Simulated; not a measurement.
# SrAsPt (P6_3/mmc): notebook

One crystal, SrAsPt, is run at these levels: r2SCAN; tasks: relaxation of cell and atoms.

All numbers are computed with an electronic-structure code; they aren't measurements. Logs are shortened: lines on timing, memory, paths and dates and some standing lists are left out, and cuts for length are marked.

### Step 1. Starting point

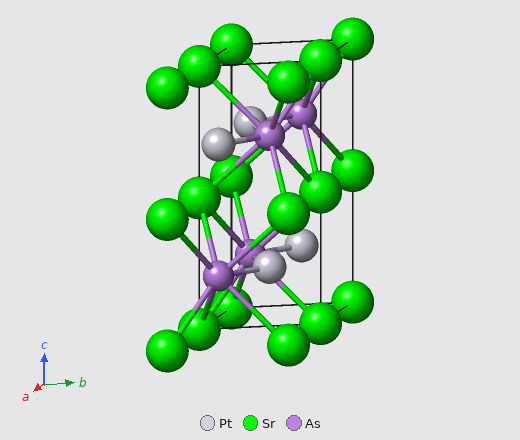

The structure, seen slightly off an axis (platinum light grey, strontium green, arsenic purple).

The cell is a database's computed one.

### Step 2. Relaxation of cell and atoms, r2SCAN

File input.yaml:

```yaml
crystal:
  lattice:
    - [4.2575144089, 0.0, 0.0]
    - [-2.1287572044, 3.687115635, 0.0]
    - [0.0, 0.0, 9.06349631]
  atoms:
    - { symbol: Pt, position: [0.6666666667, 0.3333333333, 0.75] }
    - { symbol: Pt, position: [0.3333333333, 0.6666666667, 0.25] }
    - { symbol: Sr, position: [0.0, 0.0, 0.0] }
    - { symbol: Sr, position: [0.0, 0.0, 0.5] }
    - { symbol: As, position: [0.6666666667, 0.3333333333, 0.25] }
    - { symbol: As, position: [0.3333333333, 0.6666666667, 0.75] }
hamiltonian:
  xc: r2scan
  pseudopotentials: { kind: paw }
kpoints:
  mp_grid: { grid: [7, 7, 3] }
scf:
  occupations: { method: fermi_dirac, width: 0.05 }
output:
  forces: true
  stress: true
  eigenvalues: true
  write_density: true
  write_potential: true
  elf: true
  volumetric_format: npy
relax:
  f_tol: 0.01
  max_steps: 40
  cell: { stress_tol: 0.05 }
```

Potentials or basis: built-in PAW.

Command:

```
$ dft run input.yaml --threads 2 --pin off --max-ram 5632MiB --backend cpu --events-out ev --progress --plain --runs-dir out
```

Output:

```text
Warning: RAYON_NUM_THREADS=2 ignored (pool sized by the plan → 2); use --threads N
Engine: dft, aarch64-unknown-linux-gnu
Pseudopotentials: kind: paw
Pseudopotential: Pt, paw, valence charge 18, recommended cutoff 500 eV (meta_gga), Pt.paw
Pseudopotential: Sr, paw, valence charge 10, recommended cutoff 500 eV (meta_gga), Sr.paw
Pseudopotential: As, paw, valence charge 15, recommended cutoff 500 eV (meta_gga), As.paw
Functional definition: r2SCAN
  parameter k0 = 0.174
  parameter k1 = 0.065
  parameter a1 = 4.9479
  exchange = r2scan_x(k0 = k0, k1 = k1, a1 = a1)
  correlation = r2scan_c
Crystal: 6 atoms, lattice volume = 142.278 Å³
Basis set: ecut = 500 eV, 3663 PW (Γ), exchange–correlation on 128×128×288 points (64 copies of the dense FFT grid, shifted against one another)
Bands: 52, of which v1, the nominal top of the filled ones, is band 43 counted from 1 (42 counted from 0)
Symmetry: 24 space group operations
Space group: P63/mmc (ITA 194), of the structure as read, at distance tolerance 5.2e-5 Å
k-points: 16 of 147
Non-local potential: Pt, projectors of the file, l = 0: 3, l = 1: 2, l = 2: 2, l = 3: 1
Non-local potential: Sr, projectors of the file, l = 0: 3, l = 1: 2, l = 2: 2
Non-local potential: As, projectors of the file, l = 0: 2, l = 1: 2, l = 2: 3, l = 3: 1
PAW form: soft (Blöchl's): semilocal exchange-correlation on the pseudo side does not see the compensation charge
PAW frozen core: Pt, regenerated for the run's functional (the file was generated under x = pbe(κ = 0.804, μ = 0.2195149727645171), c = pbe(β = 0.06672455060314922))
PAW frozen core: Sr, regenerated for the run's functional (the file was generated under x = pbe(κ = 0.804, μ = 0.2195149727645171), c = pbe(β = 0.06672455060314922))
PAW frozen core: As, regenerated for the run's functional (the file was generated under x = pbe(κ = 0.804, μ = 0.2195149727645171), c = pbe(β = 0.06672455060314922))
PAW one-centre angular grid: Pt, 590 points (default); XC on 160 Gauss nodes
PAW one-centre angular grid: Sr, 302 points (default); XC on 160 Gauss nodes
PAW one-centre angular grid: As, 590 points (default); XC on 160 Gauss nodes
Initial density: superposition of atomic densities (neutral atoms: chi_scale 0, normalization atom), corrected by the library's trained network
[... 47 lines left out ...]
Fermi energy:    11.795123 eV
--- Per-component energies (eV) ---
  E_band       = -1251.847562
  E_kinetic    = 1980.353834
  E_local      = -10096.598255  (includes V_loc(G=0)·N_el)
  E_nonlocal   = -531.803026
  E_hartree    = 4387.589127
  E_xc         = -978.750072
  E_vxc        = -1205.053906  (∫ρ·V_xc dr)
  E_paw        = -28090.585643  (= ΣΔE_a)
  E_vpaw       = -246.174702  (= ΣTr[D̂ρ^β])
  E_aug_tail   = 0.000281  (compensation charges beyond the density's cutoff)
  E_vtau       = 72.249936  (kinetic-family band-sum trace: ∫τ·v_τ [+ j·A + Jᵃ·Aᵃ] dr)
  E_ewald      = -8586.402499
  E_core_change = -3.669877  (= ΣΔE_core)
  E_smearing   = -0.029445  (= −TS)
  E_closure    = 0.000000  (closes the sum)
  Σ components = -41919.895576   (vs F -41919.895576, Δ=0.00e0)
--- Forces (eV/Å), atoms counted from 1 ---
  atom   1  Pt     0.00000000     0.00000000    -0.00000000
  atom   2  Pt     0.00000000    -0.00000000     0.00000000
  atom   3  Sr     0.00000000     0.00000000     0.00000000
  atom   4  Sr     0.00000000     0.00000000     0.00000000
  atom   5  As     0.00000000     0.00000000    -0.00000000
  atom   6  As    -0.00000000    -0.00000000     0.00000000
  max |Σ_I F_I| component: 6.48e-17 eV/Å
--- Stress (GPa, compression-positive) ---
        0.030814       0.000000      -0.000000
        0.000000       0.030814       0.000000
       -0.000000       0.000000       0.018896
  P = ⅓ Tr σ = 0.0268 GPa (0.268 kbar)
--- Band table (eV; the first three rows and the last of 16) ---
  k-point 0: bands = ["-88.3134", "-88.3134", "-42.0802", "-42.0802", "-42.0802", "-42.0802", "-41.7493", "-41.7492", "-24.5070", "-24.5030", "-24.3650", "-24.3650", "-24.3650", "-24.3650", "-24.3104", "-24.3104", "-24.3103", "-24.3103", "-24.3009", "-24.3006", "-6.0810", "-5.9097", "-5.8781", "-5.8781", "-5.8701", "-5.8701", "-0.5474", "-0.0977", "6.4318", "6.4318", "6.5837", "6.5837", "7.7965", "8.3864", "8.7810", "8.7810", "9.0482", "9.0482", "9.3092", "10.0346", "13.0484", "13.3154", "13.3154", "13.5097", "14.3359", "14.3359", "14.5161", "15.9203", "15.9228", "15.9228", "16.1216", "16.1216"]
  k-point 1: bands = ["-88.3134", "-88.3134", "-42.0802", "-42.0802", "-42.0802", "-42.0802", "-41.7493", "-41.7492", "-24.5060", "-24.5040", "-24.3650", "-24.3650", "-24.3650", "-24.3650", "-24.3103", "-24.3103", "-24.3103", "-24.3103", "-24.3008", "-24.3007", "-6.0397", "-5.9542", "-5.8761", "-5.8761", "-5.8721", "-5.8721", "-0.4372", "-0.2126", "6.4689", "6.4689", "6.5449", "6.5449", "7.9450", "8.2393", "8.8424", "8.8424", "8.9755", "8.9755", "9.4777", "9.8367", "13.2100", "13.4094", "13.5334", "13.5334", "14.0209", "14.0209", "14.7579", "15.4945", "16.2911", "16.2911", "16.3370", "16.3370"]
  k-point 2: bands = ["-88.3134", "-88.3134", "-42.0806", "-42.0806", "-42.0803", "-42.0803", "-41.7493", "-41.7492", "-24.5050", "-24.5018", "-24.3659", "-24.3656", "-24.3654", "-24.3654", "-24.3104", "-24.3104", "-24.3103", "-24.3095", "-24.3005", "-24.3003", "-6.0586", "-5.9222", "-5.9060", "-5.9032", "-5.8860", "-5.8784", "-0.3669", "-0.0180", "6.3882", "6.4191", "6.6041", "6.7496", "7.7051", "8.4971", "8.4981", "8.7880", "9.0138", "9.2659", "9.3791", "10.3717", "11.6392", "12.1241", "12.9280", "13.3050", "14.1467", "14.7811", "15.0618", "15.2454", "16.0718", "16.1570", "16.8218", "16.8971"]
  k-point 15: bands = ["-88.3134", "-88.3134", "-42.0821", "-42.0821", "-42.0811", "-42.0811", "-41.7491", "-41.7491", "-24.4963", "-24.4961", "-24.3688", "-24.3687", "-24.3677", "-24.3667", "-24.3102", "-24.3101", "-24.3093", "-24.3069", "-24.2988", "-24.2988", "-6.0418", "-6.0247", "-5.9845", "-5.9747", "-5.9377", "-5.8983", "0.5295", "0.5524", "6.1704", "6.2108", "7.5861", "7.5994", "8.0565", "8.1149", "8.3677", "8.5571", "8.8398", "8.8692", "9.0468", "9.0526", "9.8575", "9.9160", "11.6516", "11.8643", "13.2578", "13.6736", "16.0898", "16.4163", "16.8872", "17.3313", "17.5521", "17.7434"]
--- Relaxed structure (2 steps of the walk, 2 accepted, 1 SCFs on fresh bases) ---
  F+E_penalty+E_count = -41919.89557628 eV   max|allowed force component| = 1.110e-16 eV/Å   (the final SCF, on the basis selected at the relaxed cell)
  cell:  # Å, volume = 142.1317 Å³
    - [4.254679543694066, -2.8848442055232547e-11, 0.0]
    - [-2.1273397718220495, 3.6846605698154686, 0.0]
    - [0.0, 0.0, 9.06622809924005]
  atoms:
    - { symbol: Pt, position: [0.6666666666666667, 0.33333333333333337, 0.7500000000000002] }
    - { symbol: Pt, position: [0.33333333333333337, 0.6666666666666669, 0.25000000000000006] }
    - { symbol: Sr, position: [-1.5804145315790597e-35, -1.4509459238722173e-36, 4.426938472275653e-37] }
    - { symbol: Sr, position: [-1.5804145315790597e-35, -1.4509459238722173e-36, 0.5000000000000001] }
    - { symbol: As, position: [0.6666666666666667, 0.33333333333333337, 0.25000000000000006] }
    - { symbol: As, position: [0.33333333333333337, 0.6666666666666669, 0.7500000000000002] }
```

It took 31 s on 2 threads of Arm Neoverse V2, shared host; peak memory 0.8 GiB.

Results:

```
Free energy                            : -41919.8956 eV
Relaxed volume                         : 23.69 Å³/atom
Relaxed cell                           : a = 4.255 Å, b = 4.255 Å, c = 9.066 Å, α = 90.00°, β = 90.00°, γ = 120.00°
Space group after relaxing (to 0.05 Å) : P6_3/mmc (No. 194)
Energy gained by relaxing              : 0.0 meV/atom
Ionic steps                            : 3
Pressure after relaxing                : 0.0 GPa
Band gap on the k mesh                 : none (metal or under the smearing width)
```

Final structure:
```
Pt Sr As
1.0
     4.25468    0.00000    0.00000
    -2.12734    3.68466    0.00000
     0.00000    0.00000    9.06623
Pt Sr As
2 2 2
Direct
  0.66667 0.33333 0.75000
  0.33333 0.66667 0.25000
  0.00000 0.00000 0.00000
  0.00000 0.00000 0.50000
  0.66667 0.33333 0.25000
  0.33333 0.66667 0.75000
```

Levels at points of the mesh, in eV from the Fermi level:
| k point | band 41 | band 42 | band 43 | band 44 | band 45 | band 46 |
| --- | --- | --- | --- | --- | --- | --- |
| (0.00, 0.00, 0.00) | 1.25 | 1.52 | 1.52 | 1.71 | 2.54 | 2.54 |

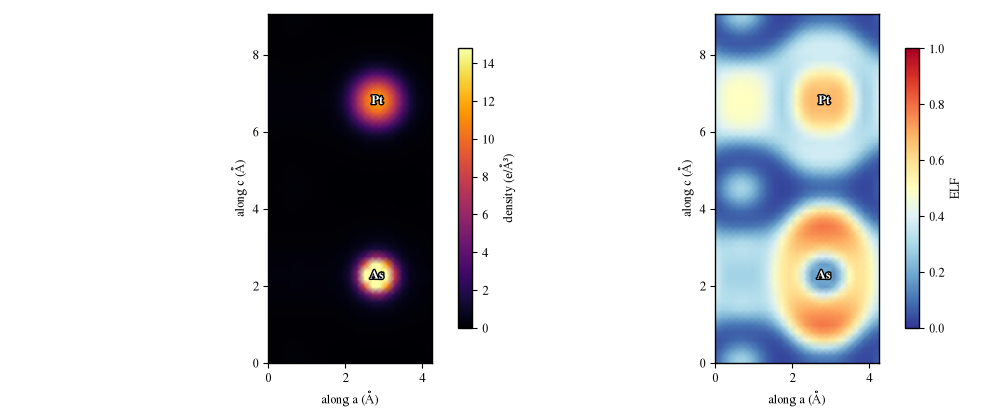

Density (left) and ELF (right) in the ac plane at y = 0.333 (fractional), which holds Pt and As. Only atoms in the plane are labelled; the density scale stops at 14.78 e/Å³. Both are smooth PAW fields of the valence electrons: close to the nuclei they are not physical.

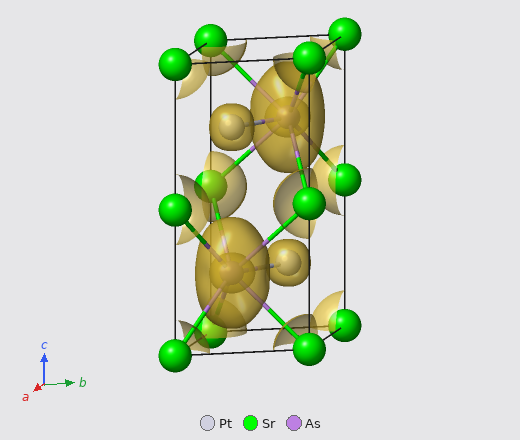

Surface of ELF = 0.54, just under the lower of the main maxima, in one cell; it is cut at the cell's faces.

The highest ELF values outside the cores: 0.79 beside As, off the lines to its neighbours, 1.3 Å from As; 0.60 in the shell around As, 0.9 Å from As.

Caveat: the plane-wave basis is chosen anew once the cell has moved, so the energies of steps on either side of that aren't comparable; the PAW data sets come from PBE, with cores solved anew for the run's functional, which leaves a small shift of forces and pressure.

### Step 3. Relaxation of cell and atoms, r2SCAN, target pressure 2 GPa, at which the enthalpy is minimised

Changes to input.yaml since step 2:

```diff
@@ -23,6 +23,2 @@
   eigenvalues: true
-  write_density: true
-  write_potential: true
-  elf: true
-  volumetric_format: npy
 relax:
@@ -30,2 +26,2 @@
   max_steps: 40
-  cell: { stress_tol: 0.05 }
+  cell: { stress_tol: 0.05, p_target: 2.0 }
```

Potentials or basis: built-in PAW.

Command:

```
$ dft run input.yaml --threads 2 --pin off --max-ram 5632MiB --backend cpu --events-out ev --progress --plain --runs-dir out
```

Run time: 53 s. Hardware: 2 threads of Arm Neoverse V2, shared host; peak memory 0.8 GiB.

It converged, with:

| Item | Value |
| --- | --- |
| Free energy | -41919.8736 eV |
| Relaxed volume | 23.10 Å³/atom |
| Relaxed cell | a = 4.235 Å, b = 4.235 Å, c = 8.922 Å, α = 90.00°, β = 90.00°, γ = 120.00° |
| Space group after relaxing (to 0.05 Å) | P6_3/mmc (No. 194) |
| Energy change on relaxing (the enthalpy is what falls) | +3.6 meV/atom |
| Ionic steps | 6 |
| Pressure after relaxing | 2.0 GPa |
| Band gap on the k mesh | none (metal or under the smearing width) |

Step by step:
```csv
step,energy change (eV),largest force (eV/Å),volume (Å³)
1,0.0000,0.0000,142.28
2,0.0497,0.0000,136.78
3,0.0202,0.0000,138.67
4,0.0209,0.0000,138.67
5,0.0219,0.0000,138.58
6,0.0219,0.0000,138.58
```

Final structure:
```
Pt Sr As
1.0
     4.23499    0.00000    0.00000
    -2.11750    3.66761    0.00000
     0.00000    0.00000    8.92226
Pt Sr As
2 2 2
Direct
  0.66667 0.33333 0.75000
  0.33333 0.66667 0.25000
  0.00000 0.00000 0.00000
  0.00000 0.00000 0.50000
  0.66667 0.33333 0.25000
  0.33333 0.66667 0.75000
```

Levels at points of the mesh, in eV from the Fermi level:
| k point | band 39 | band 40 | band 41 | band 42 | band 43 | band 44 | band 45 | band 46 | band 47 | band 48 |
| --- | --- | --- | --- | --- | --- | --- | --- | --- | --- | --- |
| (0.00, 0.00, 0.00) | -2.50 | -1.71 | 1.32 | 1.50 | 1.50 | 1.78 | 2.58 | 2.58 | 2.86 | 4.18 |

Caveat: the plane-wave basis is chosen anew once the cell has moved, so the energies of steps on either side of that aren't comparable; the PAW data sets come from PBE, with cores solved anew for the run's functional, which leaves a small shift of forces and pressure. Spin-orbit coupling is left out, which matters for the levels of Pt.

### Step 4. Relaxation of cell and atoms, r2SCAN, target pressure 5 GPa, at which the enthalpy is minimised

Changes to input.yaml since step 3:

```diff
@@ -26,2 +26,2 @@
   max_steps: 40
-  cell: { stress_tol: 0.05, p_target: 2.0 }
+  cell: { stress_tol: 0.05, p_target: 5.0 }
```

Command:

```
$ dft run input.yaml --threads 2 --pin off --max-ram 5632MiB --backend cpu --events-out ev --progress --plain --runs-dir out
```

Run time: 46 s. Hardware: 2 threads of Arm Neoverse V2, shared host; peak memory 0.79 GiB.

Results (log left out):

```
Free energy                                            : -41919.7738 eV
Relaxed volume                                         : 22.32 Å³/atom
Relaxed cell                                           : a = 4.209 Å, b = 4.209 Å, c = 8.729 Å, α = 90.00°, β = 90.00°, γ = 120.00°
Space group after relaxing (to 0.05 Å)                 : P6_3/mmc (No. 194)
Energy change on relaxing (the enthalpy is what falls) : +20.3 meV/atom
Ionic steps                                            : 5
Pressure after relaxing                                : 5.0 GPa
Band gap on the k mesh                                 : none (metal or under the smearing width)
```

The path:
```csv
step,energy change (eV),largest force (eV/Å),volume (Å³)
1,0.0000,0.0000,142.28
2,0.2603,0.0000,130.42
3,0.1100,0.0000,134.29
4,0.1203,0.0000,133.94
5,0.1217,0.0000,133.94
```

Final structure:
```
Pt Sr As
1.0
     4.20944    0.00000    0.00000
    -2.10472    3.64548    0.00000
     0.00000    0.00000    8.72865
Pt Sr As
2 2 2
Cartesian
  2.1047 1.2152 6.5465
  0.0000 2.4303 2.1822
  0.0000 0.0000 0.0000
  0.0000 0.0000 4.3643
  2.1047 1.2152 2.1822
  0.0000 2.4303 6.5465
```

Levels at points of the mesh, in eV from the Fermi level:
| k point | band 41 | band 42 | band 43 | band 44 | band 45 | band 46 |
| --- | --- | --- | --- | --- | --- | --- |
| (0.00, 0.00, 0.00) | 1.40 | 1.46 | 1.46 | 1.87 | 2.64 | 2.64 |

Caveat: the plane-wave basis is chosen anew once the cell has moved, so the energies of steps on either side of that aren't comparable; the PAW data sets come from PBE, with cores solved anew for the run's functional, which leaves a small shift of forces and pressure.

### Step 5. Overview

```csv
cell,target pressure (GPa),gap on the mesh (eV),pressure (GPa)
relaxed,0,none,0.0
relaxed to 2 GPa,2,none,2.0
relaxed to 5 GPa,5,none,5.0
```

Alike in all rows: task relaxation of cell and atoms; level r2SCAN; potentials or basis built-in PAW; no spin polarisation; k mesh 7 × 7 × 3; cutoff (eV) 500; smearing fermi-dirac 0.05 eV.

Caveats: the plane-wave basis is chosen anew once the cell has moved, so the energies of steps on either side of that aren't comparable; the PAW data sets come from PBE, with cores solved anew for the run's functional, which leaves a small shift of forces and pressure.

Absolute energies hang on the potentials; compare differences alone.
